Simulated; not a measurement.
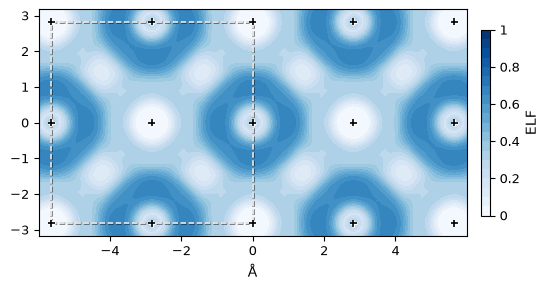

The ELF on a plane through atoms (crosses mark nuclei in the plane).

Method: DFT PBEsol, scalar-relativistic, plane waves, PAW.

Candidates:
A. SnAs, a = 5.64 Å, b = 5.64 Å, c = 5.64 Å, α = 90.00°, β = 90.00°, γ = 90.00°. Space group Fm-3m; computed pressure about 3 GPa in this cell; computed without spin polarisation.
B. VH₂, a = 4.16 Å, b = 4.16 Å, c = 4.16 Å, α = 90.00°, β = 90.00°, γ = 90.00°. Space group Fm-3m; computed without spin polarisation.

> Which system is this?

Candidate A: SnAs on the (100) plane of the conventional cell, which holds Sn and As. Sn–As (2.82 Å): the ELF is about 0.55 at the midpoint.

Of two timed runs behind this (PBEsol cell relaxation), the shorter needed 5.1 s of wall time and the longer 17 s, on one thread of Arm Neoverse V2 or Intel Xeon 6975P-C (Granite Rapids). Shared hosts; development build.
